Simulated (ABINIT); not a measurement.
**Single-point calculation, with input and output: Sr**

Sr (Fm-3m, 1 atom in the cell), computed with Kohn-Sham DFT of a periodic cell, r2SCAN, JTH PAW PBE v2.0, no spin polarisation (ABINIT 10.8.3).

The structure derives from an entry of the Crystallography Open Database.

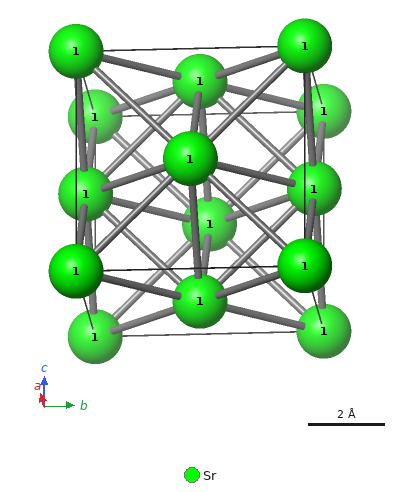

Fig. 1: The structure (ball-and-stick view of the cell 4 times as large as that of the calculation, set on its symmetry axes, seen at an oblique angle; atoms are numbered from 1 in the order of the input). An atom can appear more than once, as a periodic image.

## Results in brief

```tsv
quantity	value
outcome	converged
space group (tolerance 0.01 Å)	Fm-3m (225)
electrons treated	10
free energy	−510.2267 eV
Fermi energy	3.200 eV
gap on the k-point mesh	none (metallic)
pressure	0.03 GPa
largest force (length of the vector)	under 0.001 eV/Å
hardware	4 threads of Intel Xeon @ 2.90GHz (Ice Lake), 32 GiB of memory available, shared host
wall time	15 s (CPU time 57 s)
peak memory	0.44 GiB
```

## Input
```
pp_dirpath "./"
pseudos "Sr.GGA_PBE-JTH.xml"

acell 3*1.0 Angstrom
rprim
     0.0000000000     3.0423500000     3.0423500000
     3.0423500000     0.0000000000     3.0423500000
     3.0423500000     3.0423500000     0.0000000000
ntypat 1
znucl 38
natom 1
typat 1
xred
     0.0000000000     0.0000000000     0.0000000000

ecut 18.0
pawecutdg 36.0

kptopt 1
ngkpt 8 8 8
nshiftk 1
shiftk 0.0 0.0 0.0

ixc -497498
usekden 1
pawxcdev 0

nband 9
occopt 3
tsmear 0.05 eV

nstep 100
tolvrs 1.0e-7

iomode 3
prtwf 0
prtden 0
prteig 0
prtebands 0
enunit 1
```

Launch command:
```bash
mpirun --bind-to none -np 4 abinit run.abi > log 2>&1
```

## Log
```
.Version 10.8.3 of ABINIT
 Symmetries : space group Fm -3 m (#225); Bravais cF (face-center cubic)
================================================================================
 Values of the parameters that define the memory need of the present run
     intxc =       0    ionmov =       0      iscf =      17    lmnmax =      18
     lnmax =       6     mgfft =      32  mpssoang =       3    mqgrid =    3001
     natom =       1  nloc_mem =       2    nspden =       1   nspinor =       1
    nsppol =       1      nsym =      48    n1xccc =       1    ntypat =       1
    occopt =       3   xclevel =       2
       mpw =        1399          nfft =       32768          nkpt =          29
 PAW method is used; the additional fine FFT grid is defined by:
   mgfftf=        45    nfftf =     91125
================================================================================
================================================================================

--------------------------------------------------------------------------------
------------- Echo of variables that govern the present computation ------------
--------------------------------------------------------------------------------
 -outvars: echo values of preprocessed input variables --------
            acell      1.8897261259E+00  1.8897261259E+00  1.8897261259E+00 Bohr
              amu      8.76200000E+01
             ecut      1.80000000E+01 Hartree
           enunit           1
              ixc     -497498
         kptrlatt        8    0    0      0    8    0      0    0    8
          kptrlen      6.50448666E+01
            natom           1
            nband           9
            ngfft          32      32      32
          ngfftdg          45      45      45
             nkpt          29
            nstep         100
             nsym          48
           ntypat           1
           occopt           3
        pawecutdg      3.60000000E+01 Hartree
         pawxcdev           0
           prtden           0
        prtebands           0
           prteig           0
          prtkden           1
            prtwf           0
            rprim      0.0000000000E+00  3.0423500000E+00  3.0423500000E+00
                       3.0423500000E+00  0.0000000000E+00  3.0423500000E+00
                       3.0423500000E+00  3.0423500000E+00  0.0000000000E+00
          spgroup         225
           tolvrs      1.00000000E-07
           tsmear      1.83746611E-03 Hartree
            typat      1
          usekden           1
           useylm           1
            znucl       38.00000

================================================================================

 chkinp: Checking input parameters for consistency.

================================================================================
== DATASET  1 ==================================================================

--- !DatasetInfo
iteration_state: {dtset: 1, }
dimensions: {natom: 1, nkpt: 29, mband: 9, nsppol: 1, nspinor: 1, nspden: 1, mpw: 1399, }
cutoff_energies: {ecut:  18.0, pawecutdg:  36.0, }
electrons: {nelect:   1.00000000E+01, charge:   0.00000000E+00, occopt:   3.00000000E+00, tsmear:   1.83746611E-03, }
meta: {optdriver: 0, ionmov: 0, optcell: 0, iscf: 17, paral_kgb: 0, }
...

 Real(R)+Recip(G) space primitive vectors, cartesian coordinates (Bohr,Bohr^-1):
 R(1)=  0.0000000  5.7492083  5.7492083  G(1)= -0.0869685  0.0869685  0.0869685
 R(2)=  5.7492083  0.0000000  5.7492083  G(2)=  0.0869685 -0.0869685  0.0869685
 R(3)=  5.7492083  5.7492083  0.0000000  G(3)=  0.0869685  0.0869685 -0.0869685
 Unit cell volume ucvol=  3.8006171E+02 bohr^3
 Angles (23,13,12)=  6.00000000E+01  6.00000000E+01  6.00000000E+01 degrees

 Coarse grid specifications (used for wave-functions):

 getcut: wavevector=  0.0000  0.0000  0.0000  ngfft=  32  32  32
         ecut(hartree)=     18.000   => boxcut(ratio)=   2.06075

 Fine grid specifications (used for densities):

 getcut: wavevector=  0.0000  0.0000  0.0000  ngfft=  45  45  45
         ecut(hartree)=     36.000   => boxcut(ratio)=   2.00361

--- Pseudopotential description ------------------------------------------------
- pspini: atom type   1  psp file is ./Sr.GGA_PBE-JTH.xml
 Pseudopotential format is: paw10
 basis_size (lnmax)=  6 (lmn_size= 18), orbitals=   0   0   1   1   2   2
 Spheres core radius: rc_sph= 2.20669967
 Shapefunction is SIN type: shapef(r)=[sin(pi*r/rshp)/(pi*r/rshp)]**2
 Radius for shape functions =  1.70850426
 Compensation charge density is not taken into account in XC energy/potential

   2.33194383E+02                                ecore*ucvol(ha*bohr**3)
--------------------------------------------------------------------------------

================================================================================

--- !BeginCycle
iteration_state: {dtset: 1, }
solver: {iscf: 17, nstep: 100, nline: 4, wfoptalg: 10, }
tolerances: {tolvrs: 1.00E-07, }
...

     iter   Etot(hartree)      deltaE(h)  residm     nres2
 ETOT  1  -18.846106673835    -1.885E+01 1.042E-01 3.422E-01
 ETOT  2  -18.749681045234     9.643E-02 5.808E-03 1.805E-01
 ETOT  3  -18.750045249327    -3.642E-04 1.951E-03 1.026E-01
 ETOT  4  -18.750466490325    -4.212E-04 1.735E-03 1.081E-03
 ETOT  5  -18.750484556667    -1.807E-05 4.950E-04 8.916E-05
 ETOT  6  -18.750485244778    -6.881E-07 5.840E-04 9.513E-06
 ETOT  7  -18.750485372348    -1.276E-07 1.750E-04 7.617E-07
 ETOT  8  -18.750485375237    -2.890E-09 3.788E-04 1.539E-07
 ETOT  9  -18.750485376086    -8.489E-10 1.428E-04 2.832E-08

 At SCF step    9       nres2   =  2.83E-08 < tolvrs=  1.00E-07 =>converged.

Result for kinetic energy density :

--------------------------------------------------------------------------------
 Total kinetic energy density [Ha/Bohr^3]
)     Maximum=    1.0466E+00  at reduced coord.    0.0000    0.0000    0.0000
)     Minimum=    3.8300E-04  at reduced coord.    0.5111    0.4889    0.4889
   Integrated=    9.2854E+00
--------------------------------------------------------------------------------

 Cartesian components of stress tensor (hartree/bohr^3)
  sigma(1 1)= -1.00985572E-06  sigma(3 2)=  0.00000000E+00
  sigma(2 2)= -1.00985572E-06  sigma(3 1)=  0.00000000E+00
  sigma(3 3)= -1.00985572E-06  sigma(2 1)=  0.00000000E+00

--- !ResultsGS
iteration_state: {dtset: 1, }
comment   : Summary of ground state results
lattice_vectors:
- [  0.0000000,   5.7492083,   5.7492083, ]
- [  5.7492083,   0.0000000,   5.7492083, ]
- [  5.7492083,   5.7492083,   0.0000000, ]
lattice_lengths: [   8.13061,    8.13061,    8.13061, ]
lattice_angles: [ 60.000,  60.000,  60.000, ] # degrees, (23, 13, 12)
lattice_volume:   3.8006171E+02
convergence: {deltae: -8.489E-10, res2:  2.832E-08, residm:  1.428E-04, diffor: null, }
etotal    :  -1.87504854E+01
entropy   :   0.00000000E+00
fermie    :   1.17611988E-01
cartesian_stress_tensor: # hartree/bohr^3
- [ -1.00985572E-06,   0.00000000E+00,   0.00000000E+00, ]
- [  0.00000000E+00,  -1.00985572E-06,   0.00000000E+00, ]
- [  0.00000000E+00,   0.00000000E+00,  -1.00985572E-06, ]
pressure_GPa:   2.9711E-02
xred      :
- [  0.0000E+00,   0.0000E+00,   0.0000E+00, Sr]
cartesian_forces: # hartree/bohr
- [ -0.00000000E+00,  -0.00000000E+00,  -0.00000000E+00, ]
force_length_stats: {min:   0.00000000E+00, max:   0.00000000E+00, mean:   0.00000000E+00, }
...

 Integrated electronic density in atomic spheres:
 ------------------------------------------------
 Atom  Sphere_radius  Integrated_density
    1        2.20670          7.25376457

================================================================================

 ----iterations are completed or convergence reached----

 Mean square residual over all n,k,spin=   13.813E-07; max=  14.278E-05
 reduced coordinates (array xred) for    1 atoms
       0.000000000000      0.000000000000      0.000000000000
 rms dE/dt=  0.0000E+00; max dE/dt=  0.0000E+00; dE/dt below (all hartree)
    1       0.000000000000      0.000000000000      0.000000000000

 cartesian coordinates (angstrom) at end:
    1      0.00000000000000     0.00000000000000     0.00000000000000

 cartesian forces (hartree/bohr) at end:
    1     -0.00000000000000    -0.00000000000000    -0.00000000000000
 frms,max,avg= 0.0000000E+00 0.0000000E+00   0.000E+00  0.000E+00  0.000E+00 h/b

 cartesian forces (eV/Angstrom) at end:
    1     -0.00000000000000    -0.00000000000000    -0.00000000000000
 frms,max,avg= 0.0000000E+00 0.0000000E+00   0.000E+00  0.000E+00  0.000E+00 e/A
 length scales=  1.889726125908  1.889726125908  1.889726125908 bohr
              =  1.000000000000  1.000000000000  1.000000000000 angstroms
 Fermi (or HOMO) energy (eV) =   3.20039   Average Vxc (eV)=  -7.81377
 Eigenvalues (   eV  ) for nkpt=  29  k points:
 kpt#   1, nband=  9, wtk=  0.00195, kpt=  0.0000  0.0000  0.0000 (reduced coord)
 -34.74653  -16.00560  -16.00560  -16.00560   -0.55024    5.93898    5.93898    5.93898
   7.45751
 prteigrs : prtvol=0 or 1, do not print more k-points.

--- !EnergyTerms
iteration_state     : {dtset: 1, }
comment             : Components of total free energy in Hartree
kinetic             :  9.28536775675681E+00
hartree             :  7.24619167634750E+00
xc                  : -6.61182187492907E+00
Ewald energy        : -1.99369280581502E+01
psp_core            :  6.13569781421403E-01
local_psp           : -2.52699197290936E+01
PAW spherical_terms :  1.59234333062140E+01
internal            : -1.87501071414332E+01
'-kT*entropy'       : -3.82642612199448E-04
total_energy        : -1.87504897840454E+01
total_energy_eV     : -5.10226819814981E+02
...

--- !EnergyTermsDC
iteration_state     : {dtset: 1, }
comment             : '"Double-counting" decomposition of free energy'
band_energy         : -5.95451748618566E+00
Ewald energy        : -1.99369280581502E+01
psp_core            :  6.13569781421403E-01
xc_dc               : -6.72004800952913E+00
PAW spherical_terms :  1.32478210389695E+01
internal            : -1.87501027334741E+01
'-kT*entropy'       : -3.82642612199448E-04
total_energy_dc     : -1.87504853760863E+01
total_energy_dc_eV  : -5.10226699868302E+02
...

--- !EnergyTermsWithPAWCore
iteration_state     : {dtset: 1, }
comment             : 'Components of total free energy, including PAW core contributions'
Total energy        : -3.17995346208978E+03
Total energy DC     : -3.17995345768182E+03
Total energy (eV)   : -8.65309419011696E+04
Total energy DC (eV): -8.65309417812229E+04
...

 Cartesian components of stress tensor (hartree/bohr^3)
  sigma(1 1)= -1.00985572E-06  sigma(3 2)=  0.00000000E+00
  sigma(2 2)= -1.00985572E-06  sigma(3 1)=  0.00000000E+00
  sigma(3 3)= -1.00985572E-06  sigma(2 1)=  0.00000000E+00

-Cartesian components of stress tensor (GPa)         [Pressure=  2.9711E-02 GPa]
- sigma(1 1)= -2.97109810E-02  sigma(3 2)=  0.00000000E+00
- sigma(2 2)= -2.97109810E-02  sigma(3 1)=  0.00000000E+00
- sigma(3 3)= -2.97109810E-02  sigma(2 1)=  0.00000000E+00

== END DATASET(S) ==============================================================
================================================================================

 -outvars: echo values of variables after computation  --------
            acell      1.8897261259E+00  1.8897261259E+00  1.8897261259E+00 Bohr
           etotal     -1.8750485376E+01
            fcart     -0.0000000000E+00 -0.0000000000E+00 -0.0000000000E+00
            rprim      0.0000000000E+00  3.0423500000E+00  3.0423500000E+00
                       3.0423500000E+00  0.0000000000E+00  3.0423500000E+00
                       3.0423500000E+00  3.0423500000E+00  0.0000000000E+00
           strten     -1.0098557193E-06 -1.0098557193E-06 -1.0098557193E-06
                       0.0000000000E+00  0.0000000000E+00  0.0000000000E+00
 Calculation completed.
```
